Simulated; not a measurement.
# CaFeO2: from the listed structure to its properties, part 2 of 3

This session takes CaFeO2 and sets out to relax cell and atoms and compute bands, density of states and charges.

DFT PBE, scalar-relativistic, plane waves, PAW. The steps go on from the part before.

### 3 Relaxing cell and atoms

input.yaml reads:

```yaml
crystal:
  lattice:
    - [3.89079, 0.0, 0.0]
    - [0.0, 3.89079, 0.0]
    - [0.0, 0.0, 3.35433]
  atoms:
    - { symbol: Ca, position: [0.5, 0.5, 0.5] }
    - { symbol: Fe, position: [0.0, 0.0, 0.0], spin: 2.88 }
    - { symbol: O, position: [0.5, 0.0, 0.0], spin: 0.13 }
    - { symbol: O, position: [0.0, 0.5, 0.0], spin: 0.13 }
basis:
  ecutwfc: 420
kpoints:
  mp_grid: { grid: [12, 12, 12] }
hamiltonian:
  xc: pbe
scf:
  occupations: { method: gaussian, width: 0.1 }
output:
  forces: true
  stress: true
  eigenvalues: true
  populations: true
  write_density: true
  write_potential: true
  elf: true
  volumetric_format: npy
magnetization:
  spin_polarized: true
relax:
  adjacent_minimum: "off"
  f_tol: 0.005
  max_steps: 80
  cell: { stress_tol: 0.05 }
```

Command:

```bash
$ dft run input.yaml --threads 1 --pin off --max-ram 2560MiB --backend cpu --events-out ev --progress --plain --runs-dir out
```

Output:

```text
Warning: RAYON_NUM_THREADS=1 ignored (pool sized by the plan → 1); use --threads N
Engine: dft, aarch64-unknown-linux-gnu
Pseudopotentials: kind: paw
Pseudopotential: Ca, paw, valence charge 10, recommended cutoff 420 eV (normal), Ca.paw
Pseudopotential: Fe, paw, valence charge 16, recommended cutoff 420 eV (normal), Fe.paw
Pseudopotential: O, paw, valence charge 6, recommended cutoff 420 eV (normal), O.paw
Functional definition: PBE
  parameter kappa = 0.804
  parameter beta = 0.06672455060314922
  exchange = pbe_x(kappa = kappa, mu = beta*pi^2/3)
  correlation = pbe_c(beta = beta)
Crystal: 4 atoms, lattice volume = 50.779 Å³
Basis set: ecut = 420 eV, 1003 PW (Γ), exchange–correlation on 54×54×48 points (8 copies of the dense FFT grid, shifted against one another)
Bands: 25, of which v1, the nominal top of the filled ones, is band 19 counted from 1 (18 counted from 0)
Symmetry: 16 space group operations
Space group: P4/mmm (ITA 123), of the structure as read, at distance tolerance 3.7e-5 Å
Magnetic group: BNS 123.339 (UNI 999), of the structure as read, at distance tolerance 3.7e-5 Å
k-points: 196 of 1728
Non-local potential: Ca, projectors of the file, l = 0: 3, l = 1: 2, l = 2: 2
Non-local potential: Fe, projectors of the file, l = 0: 3, l = 1: 2, l = 2: 3, l = 3: 1
Non-local potential: O, projectors of the file, l = 0: 2, l = 1: 2, l = 2: 1
PAW form: soft (Blöchl's): semilocal exchange-correlation on the pseudo side does not see the compensation charge
PAW one-centre angular grid: Ca, 110 points (default); XC on 64 Gauss nodes
PAW one-centre angular grid: Fe, 590 points (default); XC on 64 Gauss nodes
PAW one-centre angular grid: O, 110 points (default); XC on 64 Gauss nodes
Initial density: superposition of atomic densities (chi_scale 0.1, normalization cell, long waves kept (reshape's long-wave potential 0.00 eV rms))
Starting moments: Σ|m| = 3.14 μB on 3 of 4 sites
Initial wavefunctions: pseudopotential atomic-orbital guess
Functional: x = pbe(κ = 0.804, μ = 0.2195149727645171), c = pbe(β = 0.06672455060314922)
SCF iter   1: F=—  HF=-7434.265305 eV  |F-HF|=—  |Δ(HF+E_count)|=         —  Δρ=7.00e-2 (↑7.00e-2 ↓5.92e-2)  dr2=7.34e0  dr2_m=1.80e-1  M=2.962 μB ∫|m|=3.154 μB  β_m=0.30  ethr=3.10e-3  ⟨swp⟩=7.5  Hψ=49465  notcnv=0
Mixer restart at iter 1: flushing history
preconditioner: auto → Kerker (q_TF=auto, 2.600 Å⁻¹)  [metal: Δε(μ)=0.005 eV  Ē_g=12.236 eV  σ=0.100 eV  W_gap=0.03  n_scr=18 (ndim 8)  ℏωp=27.6 eV  f_vac=0.000  D(μ)=1.81/eV (n_scr^D=18)]
spin=Collinear: Kerker preconditioning applied to the charge; magnetization (m = ρ↑ − ρ↓) channel mixes plain (no charge-response kernel on spin).
SCF iter   2: F=—  HF=-7433.097223 eV  |F-HF|=—  |Δ(HF+E_count)|=    1.17e0  Δρ=3.20e-2 (↑3.20e-2 ↓3.02e-2)  dr2=1.78e0  dr2_m=7.26e-2  M=2.944 μB ∫|m|=3.164 μB  β_m=0.42  ethr=3.10e-3  ⟨swp⟩=3.1  Hψ=20519  notcnv=0  defer=499
SCF iter   3: F=—  HF=-7434.012478 eV  |F-HF|=—  |Δ(HF+E_count)|=   9.15e-1  Δρ=1.43e-2 (↑1.43e-2 ↓1.29e-2)  dr2=2.32e-1  dr2_m=2.06e-2  M=2.973 μB ∫|m|=3.209 μB  β_m=0.65  ethr=3.10e-3  ⟨swp⟩=3.2  Hψ=19761  notcnv=0  defer=521
SCF iter   4: F=—  HF=-7435.103297 eV  |F-HF|=—  |Δ(HF+E_count)|=         —  Δρ=1.36e-2 (↑5.56e-3 ↓1.36e-2)  dr2=1.12e-1  dr2_m=1.84e-2  M=3.057 μB ∫|m|=3.316 μB  β_m=0.65  ethr=6.10e-4  ⟨swp⟩=2.1  Hψ=19499  notcnv=0  defer=526
Mixer restart at iter 4: flushing history
SCF iter   5: F=—  HF=-7435.174161 eV  |F-HF|=—  |Δ(HF+E_count)|=   7.09e-2  Δρ=8.74e-3 (↑8.74e-3 ↓4.87e-3)  dr2=3.13e-2  dr2_m=1.52e-2  M=3.099 μB ∫|m|=3.350 μB  β_m=0.73  ethr=2.94e-4  ⟨swp⟩=2.0  Hψ=18731  notcnv=0  defer=526
SCF iter   6: F=—  HF=-7435.174820 eV  |F-HF|=—  |Δ(HF+E_count)|=   6.60e-4  Δρ=5.22e-3 (↑2.21e-3 ↓5.22e-3)  dr2=2.34e-2  dr2_m=1.90e-3  M=3.099 μB ∫|m|=3.362 μB  β_m=0.79  ethr=8.23e-5  ⟨swp⟩=2.0  Hψ=21442  notcnv=0  defer=512
SCF iter   7: F=—  HF=-7435.171943 eV  |F-HF|=—  |Δ(HF+E_count)|=   2.88e-3  Δρ=1.40e-3 (↑7.95e-4 ↓1.40e-3)  dr2=1.77e-3  dr2_m=1.11e-4  M=3.119 μB ∫|m|=3.382 μB  β_m=0.90  ethr=6.16e-5  ⟨swp⟩=2.0  Hψ=16610  notcnv=0  defer=514
SCF iter   8: F=—  HF=-7435.173592 eV  |F-HF|=—  |Δ(HF+E_count)|=   1.65e-3  Δρ=6.92e-4 (↑3.08e-4 ↓6.92e-4)  dr2=4.26e-4  dr2_m=5.64e-5  M=3.108 μB ∫|m|=3.371 μB  β_m=0.95  ethr=4.65e-6  ⟨swp⟩=2.4  Hψ=16649  notcnv=0  defer=507
SCF iter   9: F=—  HF=-7435.173593 eV  |F-HF|=—  |Δ(HF+E_count)|=   1.44e-6  Δρ=5.08e-4 (↑2.25e-4 ↓5.08e-4)  dr2=2.00e-4  dr2_m=1.51e-5  M=3.103 μB ∫|m|=3.367 μB  β_m=0.96  ethr=1.12e-6  ⟨swp⟩=2.1  Hψ=16600  notcnv=0  defer=507
SCF iter  10: F=—  HF=-7435.173608 eV  |F-HF|=—  |Δ(HF+E_count)|=   1.49e-5  Δρ=1.64e-4 (↑1.16e-4 ↓1.64e-4)  dr2=2.95e-5  dr2_m=5.29e-7  M=3.104 μB ∫|m|=3.368 μB  β_m=0.96  ethr=5.27e-7  ⟨swp⟩=2.0  Hψ=13276  notcnv=0  defer=507
SCF iter  11: F=—  HF=-7435.173416 eV  |F-HF|=—  |Δ(HF+E_count)|=   1.92e-4  Δρ=3.16e-5 (↑2.74e-5 ↓3.16e-5)  dr2=1.42e-6  dr2_m=3.47e-8  M=3.104 μB ∫|m|=3.368 μB  β_m=0.98  ethr=7.75e-8  ⟨swp⟩=2.1  Hψ=15033  notcnv=0  defer=507
SCF iter  12: F=—  HF=-7435.173417 eV  |F-HF|=—  |Δ(HF+E_count)|=   6.38e-7  Δρ=1.11e-5 (↑9.61e-6 ↓1.11e-5)  dr2=1.13e-7  dr2_m=3.09e-8  M=3.104 μB ∫|m|=3.368 μB  β_m=0.99  ethr=3.73e-9  ⟨swp⟩=2.1  Hψ=13629  notcnv=0  defer=507
iter 13 did not close the SCF: its close was put off until two iterations running show no level that it waits for move by more than its bar (scf_convergence_deferred on its scf_iter line)
SCF iter  13: F=-7435.173417 eV  HF=-7435.173417 eV  |F-HF|=9.31e-9  |Δ(HF+E_count)|=   3.65e-8  Δρ=4.30e-6 (↑3.04e-6 ↓4.30e-6)  dr2=2.18e-8  dr2_m=3.82e-10  M=3.104 μB ∫|m|=3.368 μB  β_m=0.99  ethr=2.63e-10  ⟨swp⟩=9.0  Hψ=64808  notcnv=0
iter 14 did not close the SCF: its close was put off until two iterations running show no level that it waits for move by more than its bar (scf_convergence_deferred on its scf_iter line)
SCF iter  14: F=-7435.173417 eV  HF=-7435.173417 eV  |F-HF|=2.40e-10  |Δ(HF+E_count)|=  8.89e-10  Δρ=1.38e-6 (↑8.89e-7 ↓1.38e-6)  dr2=1.20e-9  dr2_m=1.99e-10  M=3.104 μB ∫|m|=3.368 μB  β_m=1.00  ethr=5.75e-11  ⟨swp⟩=5.0  Hψ=49067  notcnv=0
SCF iter  15: F=-7435.173417 eV  HF=-7435.173417 eV  |F-HF|=1.26e-10  |Δ(HF+E_count)|=  3.56e-10  Δρ=3.80e-7 (↑3.74e-7 ↓3.80e-7)  dr2=1.92e-10  dr2_m=3.82e-12  M=3.104 μB ∫|m|=3.368 μB  ethr=3.16e-12  ⟨swp⟩=4.0  Hψ=44779  notcnv=0
the search or the solves at the SCF's close seem to have found levels that the self-consistency loop had missed (the run counts 1). By its estimate they hold under 1e-12 electrons; where the run keeps them, the occupations were computed again with them
SCF 1 converged in 15 iterations: F = -7435.173417 eV  dr2 = 1.92e-10
relax step   1: F+E_penalty+E_count = -7435.17341665 eV  Δ(F+E_penalty+E_count) = +0.000e0 eV  max|allowed force component| = 3.146e-29 eV/Å  Δτ_max = 0.0000 Å  P = -6.068 GPa  Ω = 50.779 Å³  (15 SCF iters, dr2 threshold 1.00e-7 eV, accepted)
[... 17 lines left out ...]
relax step   2: F+E_penalty+E_count = -7435.24000892 eV  Δ(F+E_penalty+E_count) = -6.659e-2 eV  max|allowed force component| = 3.451e-30 eV/Å  Δτ_max = 0.0000 Å  P = -0.829 GPa  Ω = 47.721 Å³  energy of the carried Pulay correction = +9.746e-3 eV  (9 SCF iters, dr2 threshold 4.00e-7 eV, accepted)
[... 13 lines left out ...]
relax step   3: F+E_penalty+E_count = -7435.24621979 eV  Δ(F+E_penalty+E_count) = -6.211e-3 eV  max|allowed force component| = 7.396e-30 eV/Å  Δτ_max = 0.0000 Å  P = -0.166 GPa  Ω = 47.737 Å³  energy of the carried Pulay correction = +9.757e-3 eV  (8 SCF iters, dr2 threshold 4.00e-7 eV, accepted)
[... 12 lines left out ...]
relax step   4: F+E_penalty+E_count = -7435.24645856 eV  Δ(F+E_penalty+E_count) = -2.388e-4 eV  max|allowed force component| = 1.075e-29 eV/Å  Δτ_max = 0.0000 Å  P = +0.016 GPa  Ω = 47.677 Å³  energy of the carried Pulay correction = +9.958e-3 eV  (8 SCF iters, dr2 threshold 1.28e-7 eV, accepted)
[... 14 lines left out ...]
relax step   5: F+E_penalty+E_count = -7435.23943635 eV  Δ(F+E_penalty+E_count) = +7.022e-3 eV  max|allowed force component| = 5.621e-30 eV/Å  Δτ_max = 0.0000 Å  P = -0.235 GPa  Ω = 47.677 Å³  stress off target by 3.00e-1 GPa  SCF on the basis re-selected at this cell (its energy is not comparable with the rows above)  (10 SCF iters)
[... 13 lines left out ...]
relax step   6: F+E_penalty+E_count = -7435.23989143 eV  Δ(F+E_penalty+E_count) = -4.551e-4 eV  max|allowed force component| = 1.154e-29 eV/Å  Δτ_max = 0.0000 Å  P = -0.005 GPa  Ω = 47.570 Å³  energy of the carried Pulay correction = +3.619e-4 eV  (8 SCF iters, dr2 threshold 2.25e-7 eV, accepted)
[... 12 lines left out ...]
relax step   7: F+E_penalty+E_count = -7435.23953196 eV  Δ(F+E_penalty+E_count) = +3.595e-4 eV  max|allowed force component| = 5.719e-30 eV/Å  Δτ_max = 0.0000 Å  P = -0.013 GPa  Ω = 47.570 Å³  stress off target by 1.86e-2 GPa  SCF on the basis re-selected at this cell (its energy is not comparable with the rows above)  (8 SCF iters)
basis re-selected at this cell: Δ(F+E_penalty+E_count) = +3.595e-4 eV, ΔP = -0.008 GPa vs the last step (what re-selecting the basis moved, of the pressure what is left beyond the Pulay correction that the steps carried, after the strain that the cell walked since its last selection, with what the two solves' SCF thresholds leave and, on support functions, any second-order correction that the steps lacked; it is no measure of the basis error at this ecutwfc). This SCF's stress stands 1.86e-2 GPa from its target on what of the cell is left free (relax.cell.stress_tol is 5.00e-2 GPa) and its largest allowed force component is 5.72e-30 eV/Å (relax.f_tol is 5.00e-3 eV/Å): within both
SCF converged after 8 iterations
Magnetization: 3.0019 μB (20.5010 up, 17.4990 down)
Absolute magnetization: 3.2480 μB (∫|ρ↑−ρ↓|, with the PAW one-centre terms)
Spin contamination: 0.0691 ħ² per cell (⟨S²⟩ above its minimum at these occupations)
Per-site moments (μB) at R_I (Å): [(-0.01652166492200305, 1.0343480200196178), (2.5679117754186134, 0.792164586099575), (0.1260143853848007, 0.792164586099575), (0.12601438538480159, 0.792164586099575)]
Free energy (F): -7435.239532 eV
Harris-Foulkes:  -7435.239532 eV  (|F-HF|=2.73e-12)
Internal energy: -7435.230041 eV  (E = F + TS)
E sigma→0 (E₀):  -7435.234786 eV
Entropy (-TS):   -0.009491 eV (-2.373 meV/atom)
Fermi energy:    11.867733 eV
--- Per-component energies (eV) ---
  E_band       = -403.405886
  E_kinetic    = 975.593334
  E_local      = -3964.479682  (includes V_loc(G=0)·N_el)
  E_nonlocal   = 382.682128
  E_hartree    = 1574.571178
  E_xc         = -402.593594
  E_vxc        = -511.226768  (∫ρ·V_xc dr)
  E_paw        = -2541.460727  (= ΣΔE_a)
  E_vpaw       = -435.123333  (= ΣTr[D̂ρ^β])
  E_aug_tail   = 0.006156  (compensation charges beyond the density's cutoff)
  E_ewald      = -3459.548833
  E_smearing   = -0.009491  (= −TS)
  E_closure    = 0.000000  (closes the sum)
  Σ components = -7435.239532   (vs F -7435.239532, Δ=0.00e0)
--- Forces (eV/Å), atoms counted from 1 ---
  atom   1  Ca     0.00000000     0.00000000     0.00000000
  atom   2  Fe    -0.00000000    -0.00000000     0.00000000
  atom   3  O      0.00000000     0.00000000     0.00000000
  atom   4  O      0.00000000     0.00000000     0.00000000
  max |Σ_I F_I| component: 1.89e-29 eV/Å
--- Stress (GPa, compression-positive) ---
       -0.010400       0.000000       0.000000
        0.000000      -0.010400       0.000000
        0.000000       0.000000      -0.018646
  P = ⅓ Tr σ = -0.0131 GPa (-0.131 kbar)
--- Band table (eV; the first three rows and the last of 392) ---
  k-point 0 ↑: bands = ["-77.4658", "-43.7471", "-43.7471", "-43.0367", "-28.4487", "-9.4709", "-9.4709", "-9.3116", "-7.9782", "-6.9035", "6.2201", "6.2201", "7.9388", "8.2787", "8.3045", "8.7462", "8.8435", "8.8435", "9.0219", "9.0219", "9.8941", "13.2606", "14.8808", "16.1795", "16.9348"]
  k-point 1 ↑: bands = ["-77.4658", "-43.7470", "-43.7470", "-43.0375", "-28.4448", "-9.4651", "-9.4651", "-9.4241", "-7.8701", "-6.8921", "6.2037", "6.2037", "7.5400", "8.3116", "8.6090", "8.6150", "8.8066", "8.8066", "9.0133", "9.0133", "9.8974", "13.3916", "15.0515", "16.3403", "16.9458"]
  k-point 2 ↑: bands = ["-77.4657", "-43.7469", "-43.7469", "-43.0397", "-28.4339", "-9.6742", "-9.4489", "-9.4489", "-7.6309", "-6.8605", "6.1569", "6.1569", "6.9707", "8.2812", "8.3309", "8.7235", "8.7235", "8.9766", "8.9766", "9.0090", "9.9040", "13.7491", "15.5476", "16.7553", "16.9762"]
  k-point 195 ↓: bands = ["-74.2173", "-40.4751", "-40.4751", "-40.1007", "-28.3927", "-9.8177", "-9.5340", "-9.5340", "-6.7314", "-6.7314", "4.6263", "5.9348", "6.0528", "6.8901", "6.8901", "9.7687", "11.9678", "12.8353", "12.8445", "12.8445", "13.1606", "16.1032", "16.6230", "16.6230", "17.6977"]
--- Relaxed structure (5 steps of the walk, 5 accepted, 2 SCFs on fresh bases) ---
  F+E_penalty+E_count = -7435.23953196 eV   max|allowed force component| = 5.719e-30 eV/Å   (the final SCF, on the basis selected at the relaxed cell)
  cell:  # Å, volume = 47.5699 Å³
    - [3.84079799321006, -2.150041086593586e-34, 0.0]
    - [-2.150041086593586e-34, 3.84079799321006, 0.0]
    - [0.0, 0.0, 3.2247020681188743]
  atoms:
    - { symbol: Ca, position: [0.5, 0.5, 0.5] }
    - { symbol: Fe, position: [7.353656326610914e-36, -4.2297119380670826e-38, 0.0] }
    - { symbol: O, position: [0.5, -9.607488545038058e-37, 0.0] }
    - { symbol: O, position: [5.830960028906767e-36, 0.5, 0.0] }
--- Löwdin populations: 4 sites ---
  site symbol       q [e]    m [muB]
     0     Ca      8.3439    -0.0087
     1     Fe     15.1947     2.7141
     2      O      7.0050     0.1828
     3      O      7.0050     0.1828
  spilling = 0.011878 (of n_electrons = 38.000000)
```

It took 4.6 min on 1 thread of Arm Neoverse V1, shared host; peak memory 0.63 GiB.

The steps of the relaxation:

```
step  E - E(step 1) (eV/cell)  largest force component (eV/Å)  pressure (GPa)  volume (Å³)
   1                   0.0000                          0.0000           -6.07        50.78
   2                  -0.0666                          0.0000           -0.83        47.72
   3                  -0.0728                          0.0000           -0.17        47.74
   4                  -0.0730                          0.0000            0.02        47.68
   5                  -0.0660                          0.0000           -0.23        47.68
   6                  -0.0665                          0.0000           -0.01        47.57
   7                  -0.0661                          0.0000           -0.01        47.57
```

Step 1 is the start. Steps 5, 7 each repeat the geometry before them on a plane-wave basis chosen anew, so the energy can jump there without any move.

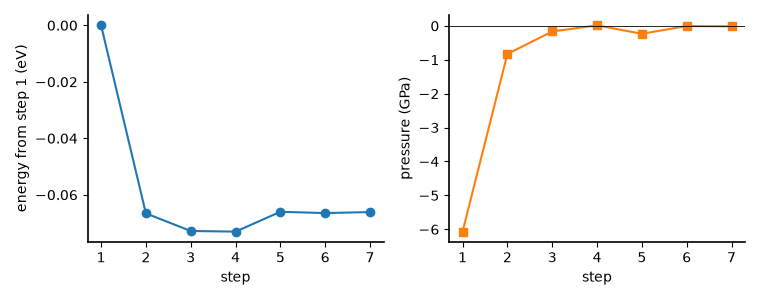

Energy and pressure along the relaxation.

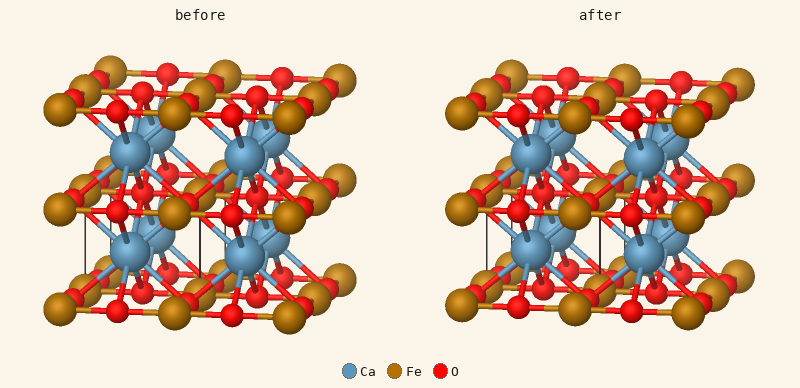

Before and after, at one scale.

|  | before | after | change |
| --- | --- | --- | --- |
| a (Å) | 3.891 | 3.841 | -1.3 % |
| b (Å) | 3.891 | 3.841 | -1.3 % |
| c (Å) | 3.354 | 3.225 | -3.9 % |
| volume (Å³/atom) | 12.69 | 11.89 | -6.3 % |
| shortest distance (Å) | 1.945 | 1.920 | -1.3 % |
| space group (0.01 Å) | P4/mmm | P4/mmm | same |

The run keeps the 16 symmetry operations of the start, so it could not have lowered the symmetry.

Per atom:

| atom | moment in the atom's sphere (μB) | Löwdin electrons |
| --- | --- | --- |
| Ca1 | -0.02 | 8.34 |
| Fe2 | 2.57 | 15.19 |
| O3 | 0.13 | 7.01 |
| O4 | 0.13 | 7.01 |

The Löwdin counts miss 0.45 of the 38 electrons, which the atomic orbitals do not span, so they are no charges.

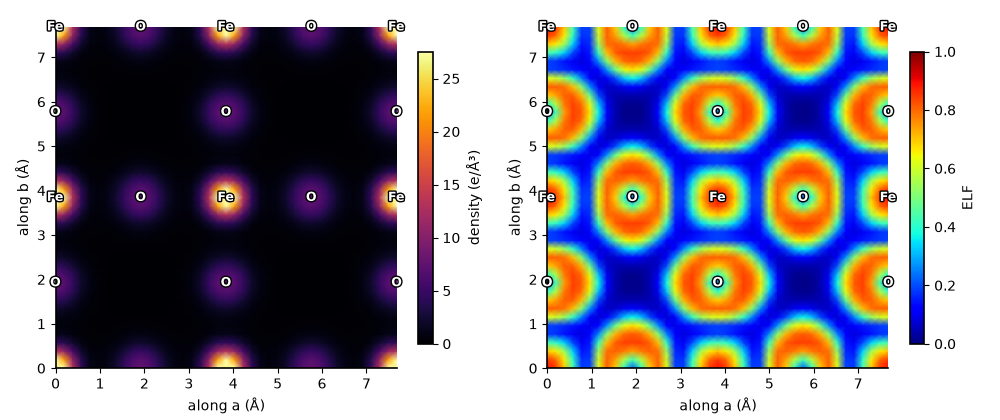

Density (left) and ELF (right) in a lattice plane of the grid's cell (edges 3.84 and 3.84 Å, at 0.000 of the third edge), which holds Fe and O. Only atoms in the plane are labelled; the density scale stops at 27.55 e/Å³. Both are smooth fields of the valence electrons: close to the nuclei they are not physical.

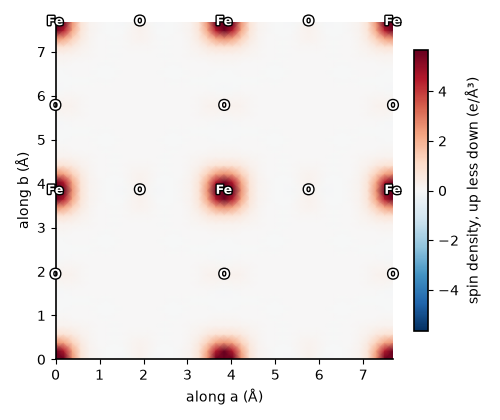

Spin density in a lattice plane of the grid's cell (edges 3.84 and 3.84 Å, at 0.000 of the third edge), which holds Fe and O.

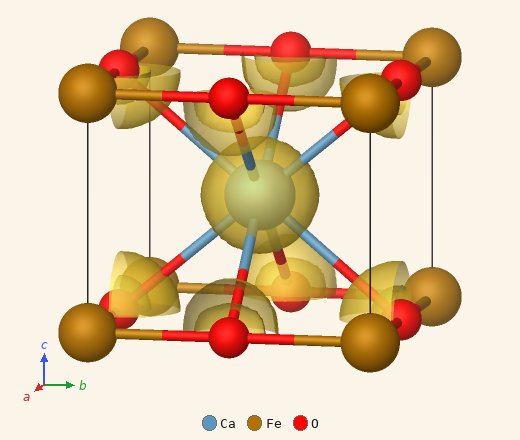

Surface of ELF = 0.78, drawn in one cell.

Maxima of ELF outside the ion cores: 0.84 in the shell around O, 0.6 Å from O.

(Continued in part 3 of 3.)
